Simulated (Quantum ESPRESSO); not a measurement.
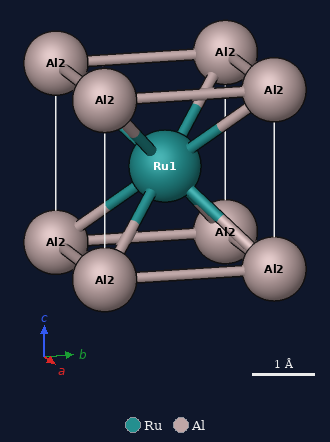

Fig. 1: The input geometry (ball-and-stick view of the cell of the calculation, seen slightly off an axis; atoms are numbered from 1 in the order of the input). An atom can appear more than once, as a periodic image.

## Run report: AlRu, geometry relaxation (part 1 of 2)

The run: geometry relaxation of AlRu (P4/mmm, 2 atoms in the cell). Method and program: Kohn-Sham DFT of a periodic cell, PBEsol, GBRV 1.5 PBEsol, no spin polarisation (Quantum ESPRESSO 7.5).

The structure derives from an entry of the Crystallography Open Database.

### Input
```
&CONTROL
  calculation = 'relax'
  prefix = 'pwscf'
  outdir = './tmp'
  pseudo_dir = './pseudo'
  tprnfor = .true.
  tstress = .true.
  disk_io = 'low'
  nstep = 40
  forc_conv_thr = 0.0004
  etot_conv_thr = 1d-05
/
&SYSTEM
  ibrav = 0
  nat = 2
  ntyp = 2
  ecutwfc = 45
  ecutrho = 360
  nbnd = 16
  occupations = 'smearing'
  smearing = 'fd'
  degauss = 0.00367493
/
&ELECTRONS
  conv_thr = 4d-10
  electron_maxstep = 120
  mixing_beta = 0.5
/
&IONS
  ion_dynamics = 'bfgs'
/
ATOMIC_SPECIES
Ru   101.0700 ru_pbesol_v1.2.uspp.F.UPF
Al    26.9815 al_pbesol_v1.uspp.F.UPF
CELL_PARAMETERS bohr
   5.4271724875    0.0000000000    0.0000000000
   0.0000000000    5.4271724875    0.0000000000
   0.0000000000    0.0000000000    5.6533046744
ATOMIC_POSITIONS bohr
Ru     2.7135862437    2.7135862437    2.8266523372
Al     0.0000000000    0.0000000000    0.0000000000
K_POINTS automatic
9 9 9 0 0 0
```

Launch command:
```bash
OMP_NUM_THREADS=1 mpirun -n 2 pw.x -nk 2 -in pw.in > pw.out
```

### The program's output
```
This program is part of the open-source Quantum ESPRESSO suite
     for quantum simulation of materials; please cite
         "P. Giannozzi et al., J. Phys.:Condens. Matter 21 395502 (2009);
         "P. Giannozzi et al., J. Phys.:Condens. Matter 29 465901 (2017);
         "P. Giannozzi et al., J. Chem. Phys. 152 154105 (2020);
          URL
     in publications or presentations arising from this work. More details at

     Message from routine setup:
     using ibrav=0 with symmetry is DISCOURAGED, use correct ibrav instead

     K-points division:     npool     =       2
     Subspace diagonalization in iterative solution of the eigenvalue problem:
     a serial algorithm will be used

     G-vector sticks info
     --------------------
     sticks:   dense  smooth     PW     G-vecs:    dense   smooth      PW
     Sum         845     421    137                19199     6845    1229

     Using Slab Decomposition

     bravais-lattice index     =            0
     lattice parameter (alat)  =       5.4272  a.u.
     unit-cell volume          =     166.5136 (a.u.)^3
     number of atoms/cell      =            2
     number of atomic types    =            2
     number of electrons       =        19.00
     number of Kohn-Sham states=           16
     kinetic-energy cutoff     =      45.0000  Ry
     charge density cutoff     =     360.0000  Ry
     scf convergence threshold =      4.0E-10
     mixing beta               =       0.5000
     number of iterations used =            8  plain     mixing
     energy convergence thresh.=      1.0E-05
     force convergence thresh. =      4.0E-04
     Exchange-correlation= SLA  PW   PSX  PSC
                           (   1   4  10   8   0   0   0)
     nstep                     =           40

     celldm(1)=   5.427172  celldm(2)=   0.000000  celldm(3)=   0.000000
     celldm(4)=   0.000000  celldm(5)=   0.000000  celldm(6)=   0.000000

     crystal axes: (cart. coord. in units of alat)
               a(1) = (   1.000000   0.000000   0.000000 )
               a(2) = (   0.000000   1.000000   0.000000 )
               a(3) = (   0.000000   0.000000   1.041667 )

     reciprocal axes: (cart. coord. in units 2 pi/alat)
               b(1) = (  1.000000  0.000000  0.000000 )
               b(2) = (  0.000000  1.000000  0.000000 )
               b(3) = (  0.000000  0.000000  0.960000 )

     PseudoPot. # 1 for Ru read from file:
     ru_pbesol_v1.2.uspp.F.UPF
     Pseudo is Ultrasoft + core correction, Zval = 16.0
     Generated by new atomic code, or converted to UPF format
     Using radial grid of  967 points,  6 beta functions with:
                l(1) =   0
                l(2) =   0
                l(3) =   1
                l(4) =   1
                l(5) =   2
                l(6) =   2
     Q(r) pseudized with  8 coefficients,  rinner =    1.300   1.300   1.300
                                                       1.300   1.300

     PseudoPot. # 2 for Al read from file:
     al_pbesol_v1.uspp.F.UPF
     Pseudo is Ultrasoft + core correction, Zval =  3.0
     Generated by new atomic code, or converted to UPF format
     Using radial grid of  893 points,  3 beta functions with:
                l(1) =   0
                l(2) =   1
                l(3) =   2
     Q(r) pseudized with  8 coefficients,  rinner =    0.900   0.900   0.900
                                                       0.900   0.900

     atomic species   valence    mass     pseudopotential
     Ru               16.00   101.07000     Ru( 1.00)
     Al                3.00    26.98150     Al( 1.00)

     16 Sym. Ops., with inversion, found

   Cartesian axes

     site n.     atom                  positions (alat units)
         1        Ru     tau(   1) = (   0.5000000   0.5000000   0.5208333  )
         2        Al     tau(   2) = (   0.0000000   0.0000000   0.0000000  )

     number of k points=    75  Fermi-Dirac smearing, width (Ry)=  0.0037
                       cart. coord. in units 2pi/alat
        k(    1) = (   0.0000000   0.0000000   0.0000000), wk =   0.0027435
        k(    2) = (   0.0000000   0.0000000   0.1066667), wk =   0.0054870
        k(    3) = (   0.0000000   0.0000000   0.2133333), wk =   0.0054870
        k(    4) = (   0.0000000   0.0000000   0.3200000), wk =   0.0054870
        k(    5) = (   0.0000000   0.0000000   0.4266667), wk =   0.0054870
        k(    6) = (   0.0000000   0.1111111   0.0000000), wk =   0.0109739
        k(    7) = (   0.0000000   0.1111111   0.1066667), wk =   0.0219479
        k(    8) = (   0.0000000   0.1111111   0.2133333), wk =   0.0219479
        k(    9) = (   0.0000000   0.1111111   0.3200000), wk =   0.0219479
        k(   10) = (   0.0000000   0.1111111   0.4266667), wk =   0.0219479
        k(   11) = (   0.0000000   0.2222222   0.0000000), wk =   0.0109739
        k(   12) = (   0.0000000   0.2222222   0.1066667), wk =   0.0219479
        k(   13) = (   0.0000000   0.2222222   0.2133333), wk =   0.0219479
        k(   14) = (   0.0000000   0.2222222   0.3200000), wk =   0.0219479
        k(   15) = (   0.0000000   0.2222222   0.4266667), wk =   0.0219479
        k(   16) = (   0.0000000   0.3333333   0.0000000), wk =   0.0109739
        k(   17) = (   0.0000000   0.3333333   0.1066667), wk =   0.0219479
        k(   18) = (   0.0000000   0.3333333   0.2133333), wk =   0.0219479
        k(   19) = (   0.0000000   0.3333333   0.3200000), wk =   0.0219479
        k(   20) = (   0.0000000   0.3333333   0.4266667), wk =   0.0219479
        k(   21) = (   0.0000000   0.4444444   0.0000000), wk =   0.0109739
        k(   22) = (   0.0000000   0.4444444   0.1066667), wk =   0.0219479
        k(   23) = (   0.0000000   0.4444444   0.2133333), wk =   0.0219479
        k(   24) = (   0.0000000   0.4444444   0.3200000), wk =   0.0219479
        k(   25) = (   0.0000000   0.4444444   0.4266667), wk =   0.0219479
        k(   26) = (   0.1111111   0.1111111   0.0000000), wk =   0.0109739
        k(   27) = (   0.1111111   0.1111111   0.1066667), wk =   0.0219479
        k(   28) = (   0.1111111   0.1111111   0.2133333), wk =   0.0219479
        k(   29) = (   0.1111111   0.1111111   0.3200000), wk =   0.0219479
        k(   30) = (   0.1111111   0.1111111   0.4266667), wk =   0.0219479
        k(   31) = (   0.1111111   0.2222222   0.0000000), wk =   0.0219479
        k(   32) = (   0.1111111   0.2222222   0.1066667), wk =   0.0438957
        k(   33) = (   0.1111111   0.2222222   0.2133333), wk =   0.0438957
        k(   34) = (   0.1111111   0.2222222   0.3200000), wk =   0.0438957
        k(   35) = (   0.1111111   0.2222222   0.4266667), wk =   0.0438957
        k(   36) = (   0.1111111   0.3333333   0.0000000), wk =   0.0219479
        k(   37) = (   0.1111111   0.3333333   0.1066667), wk =   0.0438957
        k(   38) = (   0.1111111   0.3333333   0.2133333), wk =   0.0438957
        k(   39) = (   0.1111111   0.3333333   0.3200000), wk =   0.0438957
        k(   40) = (   0.1111111   0.3333333   0.4266667), wk =   0.0438957
        k(   41) = (   0.1111111   0.4444444   0.0000000), wk =   0.0219479
        k(   42) = (   0.1111111   0.4444444   0.1066667), wk =   0.0438957
        k(   43) = (   0.1111111   0.4444444   0.2133333), wk =   0.0438957
        k(   44) = (   0.1111111   0.4444444   0.3200000), wk =   0.0438957
        k(   45) = (   0.1111111   0.4444444   0.4266667), wk =   0.0438957
        k(   46) = (   0.2222222   0.2222222   0.0000000), wk =   0.0109739
        k(   47) = (   0.2222222   0.2222222   0.1066667), wk =   0.0219479
        k(   48) = (   0.2222222   0.2222222   0.2133333), wk =   0.0219479
        k(   49) = (   0.2222222   0.2222222   0.3200000), wk =   0.0219479
        k(   50) = (   0.2222222   0.2222222   0.4266667), wk =   0.0219479
        k(   51) = (   0.2222222   0.3333333   0.0000000), wk =   0.0219479
        k(   52) = (   0.2222222   0.3333333   0.1066667), wk =   0.0438957
        k(   53) = (   0.2222222   0.3333333   0.2133333), wk =   0.0438957
        k(   54) = (   0.2222222   0.3333333   0.3200000), wk =   0.0438957
        k(   55) = (   0.2222222   0.3333333   0.4266667), wk =   0.0438957
        k(   56) = (   0.2222222   0.4444444   0.0000000), wk =   0.0219479
        k(   57) = (   0.2222222   0.4444444   0.1066667), wk =   0.0438957
        k(   58) = (   0.2222222   0.4444444   0.2133333), wk =   0.0438957
        k(   59) = (   0.2222222   0.4444444   0.3200000), wk =   0.0438957
        k(   60) = (   0.2222222   0.4444444   0.4266667), wk =   0.0438957
        k(   61) = (   0.3333333   0.3333333   0.0000000), wk =   0.0109739
        k(   62) = (   0.3333333   0.3333333   0.1066667), wk =   0.0219479
        k(   63) = (   0.3333333   0.3333333   0.2133333), wk =   0.0219479
        k(   64) = (   0.3333333   0.3333333   0.3200000), wk =   0.0219479
        k(   65) = (   0.3333333   0.3333333   0.4266667), wk =   0.0219479
        k(   66) = (   0.3333333   0.4444444   0.0000000), wk =   0.0219479
        k(   67) = (   0.3333333   0.4444444   0.1066667), wk =   0.0438957
        k(   68) = (   0.3333333   0.4444444   0.2133333), wk =   0.0438957
        k(   69) = (   0.3333333   0.4444444   0.3200000), wk =   0.0438957
        k(   70) = (   0.3333333   0.4444444   0.4266667), wk =   0.0438957
        k(   71) = (   0.4444444   0.4444444   0.0000000), wk =   0.0109739
        k(   72) = (   0.4444444   0.4444444   0.1066667), wk =   0.0219479
        k(   73) = (   0.4444444   0.4444444   0.2133333), wk =   0.0219479
        k(   74) = (   0.4444444   0.4444444   0.3200000), wk =   0.0219479
        k(   75) = (   0.4444444   0.4444444   0.4266667), wk =   0.0219479

     Dense  grid:    19199 G-vectors     FFT dimensions: (  36,  36,  36)

     Smooth grid:     6845 G-vectors     FFT dimensions: (  24,  24,  25)

     Initial potential from superposition of free atoms

     starting charge      17.9976, renormalised to      19.0000

     negative rho (up, down):  6.996E-02 0.000E+00
     Starting wfcs are   17 randomized atomic wfcs

     Self-consistent Calculation

     iteration #  1     ecut=    45.00 Ry     beta= 0.50
     Davidson diagonalization with overlap
     ethr =  1.00E-02,  avg # of iterations =  4.5

     negative rho (up, down):  7.028E-02 0.000E+00

     total energy              =    -200.14345937 Ry
     estimated scf accuracy    <       2.11545899 Ry

     iteration #  2     ecut=    45.00 Ry     beta= 0.50
     Davidson diagonalization with overlap
     ethr =  1.00E-02,  avg # of iterations =  2.0

     negative rho (up, down):  6.920E-02 0.000E+00

     total energy              =    -200.71863008 Ry
     estimated scf accuracy    <       1.49624554 Ry

     iteration #  3     ecut=    45.00 Ry     beta= 0.50
     Davidson diagonalization with overlap
     ethr =  7.87E-03,  avg # of iterations =  1.4

     negative rho (up, down):  6.859E-02 0.000E+00

     total energy              =    -200.99110369 Ry
     estimated scf accuracy    <       0.01119585 Ry

     iteration #  4     ecut=    45.00 Ry     beta= 0.50
     Davidson diagonalization with overlap
     ethr =  5.89E-05,  avg # of iterations =  2.6

     negative rho (up, down):  6.878E-02 0.000E+00

     total energy              =    -200.99358029 Ry
     estimated scf accuracy    <       0.01168732 Ry

     iteration #  5     ecut=    45.00 Ry     beta= 0.50
     Davidson diagonalization with overlap
     ethr =  5.89E-05,  avg # of iterations =  1.9

     negative rho (up, down):  6.857E-02 0.000E+00

     total energy              =    -200.99540526 Ry
     estimated scf accuracy    <       0.00004180 Ry

     iteration #  6     ecut=    45.00 Ry     beta= 0.50
     Davidson diagonalization with overlap
     ethr =  2.20E-07,  avg # of iterations =  3.2

     negative rho (up, down):  6.862E-02 0.000E+00

     total energy              =    -200.99539578 Ry
     estimated scf accuracy    <       0.00010203 Ry

     iteration #  7     ecut=    45.00 Ry     beta= 0.50
     Davidson diagonalization with overlap
     ethr =  2.20E-07,  avg # of iterations =  2.0

     negative rho (up, down):  6.867E-02 0.000E+00

     total energy              =    -200.99541261 Ry
     estimated scf accuracy    <       0.00000017 Ry

     iteration #  8     ecut=    45.00 Ry     beta= 0.50
     Davidson diagonalization with overlap
     ethr =  8.97E-10,  avg # of iterations =  3.9

     negative rho (up, down):  6.868E-02 0.000E+00

     total energy              =    -200.99541254 Ry
     estimated scf accuracy    <       0.00000053 Ry

     iteration #  9     ecut=    45.00 Ry     beta= 0.50
     Davidson diagonalization with overlap
     ethr =  8.97E-10,  avg # of iterations =  2.0

     negative rho (up, down):  6.869E-02 0.000E+00

     total energy              =    -200.99541264 Ry
     estimated scf accuracy    <       0.00000001 Ry

     iteration # 10     ecut=    45.00 Ry     beta= 0.50
     Davidson diagonalization with overlap
     ethr =  7.75E-11,  avg # of iterations =  1.5

     negative rho (up, down):  6.869E-02 0.000E+00

     total energy              =    -200.99541264 Ry
     estimated scf accuracy    <          1.0E-09 Ry

     iteration # 11     ecut=    45.00 Ry     beta= 0.50
     Davidson diagonalization with overlap
     ethr =  5.25E-12,  avg # of iterations =  2.0

     negative rho (up, down):  6.869E-02 0.000E+00

     End of self-consistent calculation

          k = 0.0000 0.0000 0.0000 (   857 PWs)   bands (ev):

   -54.0691 -24.0640 -24.0038 -24.0038   7.5395  13.6682  13.7004  17.8616
    17.8616  18.1386  23.3237  24.6100  24.6100  29.1253  29.2838  34.1219

          k = 0.0000 0.0000 0.1067 (   836 PWs)   bands (ev):

   -54.0672 -24.0903 -24.0017 -24.0017   7.7816  13.7267  13.7790  17.5956
    17.5956  18.1643  22.4490  25.0712  25.0712  28.5103  30.0672  34.6725

          k = 0.0000 0.0000 0.2133 (   852 PWs)   bands (ev):

   -54.0623 -24.1565 -23.9961 -23.9961   8.4791  13.7479  13.9885  17.0216
    17.0216  18.2304  20.9711  26.2238  26.2238  27.2256  31.0948  35.4828

          k = 0.0000 0.0000 0.3200 (   836 PWs)   bands (ev):

   -54.0567 -24.2310 -23.9898 -23.9898   9.5504  13.3248  14.2483  16.4812
    16.4812  18.3072  20.0381  26.0179  27.7048  27.7048  31.4467  33.5591

          k = 0.0000 0.0000 0.4267 (   844 PWs)   bands (ev):

   -54.0531 -24.2793 -23.9857 -23.9857  10.8559  12.2810  14.4330  16.1714
    16.1714  18.3584  19.8105  25.3087  29.1794  29.1794  31.3198  31.8655

          k = 0.0000 0.1111 0.0000 (   843 PWs)   bands (ev):

   -54.0659 -24.0604 -24.0424 -24.0005   7.7986  13.7711  13.8123  17.4768
    17.8162  17.8975  23.4711  23.8805  25.0991  28.6471  29.9895  34.9497

          k = 0.0000 0.1111 0.1067 (   847 PWs)   bands (ev):

   -54.0640 -24.0866 -24.0401 -23.9983   8.0358  13.8319  13.8975  17.1826
    17.6167  17.8693  22.9165  23.9165  25.5518  28.7598  30.2973  35.3908

          k = 0.0000 0.1111 0.2133 (   844 PWs)   bands (ev):

   -54.0591 -24.1524 -24.0341 -23.9928   8.7171  13.8574  14.1142  16.6084
    17.0615  17.9390  21.3564  24.8493  26.6898  27.8884  31.5984  34.5619

          k = 0.0000 0.1111 0.3200 (   844 PWs)   bands (ev):

   -54.0536 -24.2264 -24.0274 -23.9865   9.7580  13.4020  14.3834  16.2286
    16.5307  18.0237  20.2409  25.6010  27.3262  28.1605  32.1409  32.8474

          k = 0.0000 0.1111 0.4267 (   853 PWs)   bands (ev):

   -54.0500 -24.2744 -24.0230 -23.9824  11.0296  12.3447  14.5886  16.0730
    16.2248  18.0805  19.8331  25.4878  28.0486  29.7102  30.4546  31.7101

          k = 0.0000 0.2222 0.0000 (   842 PWs)   bands (ev):

   -54.0578 -24.1393 -24.0514 -23.9919   8.5415  13.9829  14.0321  16.7033
    17.1341  17.9900  21.7183  25.1713  26.2849  27.3227  30.9615  35.0129

          k = 0.0000 0.2222 0.1067 (   850 PWs)   bands (ev):

   -54.0559 -24.1367 -24.0770 -23.9898   8.7623  14.0238  14.1494  16.4091
    17.1593  17.7583  22.0011  24.1384  26.7226  27.8167  31.4446  34.4239

          k = 0.0000 0.2222 0.2133 (   849 PWs)   bands (ev):

   -54.0511 -24.1426 -24.1290 -23.9843   9.3853  13.9709  14.4707  15.9213
    17.1037  17.3673  21.7635  23.5135  27.7589  27.8081  32.7761  33.1123

          k = 0.0000 0.2222 0.3200 (   849 PWs)   bands (ev):

   -54.0456 -24.2148 -24.1218 -23.9781  10.2984  13.4982  14.8009  15.8337
    16.6574  17.3998  20.5496  24.3706  27.1117  29.1194  31.2932  33.2848

          k = 0.0000 0.2222 0.4267 (   853 PWs)   bands (ev):
```

Time and hardware: the PBEsol relaxation behind this (2 atoms in its input) took 7.5 s (wall time) on 2 MPI ranks of Arm Neoverse V2. The host was shared with other jobs, which can slow a run.
